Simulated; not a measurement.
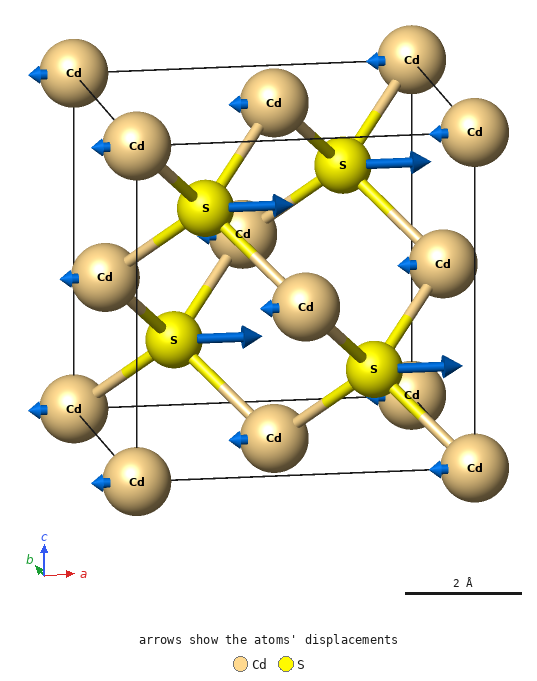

One vibrational mode of a crystal of CdS at the zone centre. The blue arrows are the displacements of the atoms (eigenvector over the root of the mass), of arbitrary overall length and sign. A ball-and-stick model of the conventional cell (4 times the calculation's cell), seen slightly off an axis. Lengths and directions refer to the drawn axes.

The calculation used DFT PBE, scalar-relativistic, plane waves, PAW. Set-up: plane-wave cutoff 420 eV; k-point mesh 8 × 8 × 8; occupations fixed; no spin polarisation.

Frequencies are those without the non-analytic (LO–TO) term.

**Describe the mode and give its frequency.**

This is the T₂ mode (triply degenerate; one member of the set is drawn) at 216 cm⁻¹, the only optical level, infrared- and Raman-active by symmetry. The S sublattice moves against the Cd sublattice, along a; the kinetic energy is shared as S 78 %, Cd 22 %. Its infrared intensity is 14 (D/Å)²/amu for the set. The value is the transverse one; the longitudinal partner lies at 277 cm⁻¹.

Run time: the PBE phonon run behind this took 6.3 min on one thread of Arm Neoverse V2, with a peak memory of 1 GiB. The command was `dft run input.yaml --threads 1 --pin off --max-ram 3072MiB --backend cpu --events-out ev --progress --plain --runs-dir out`. The host was shared with other jobs. The program was a development build.
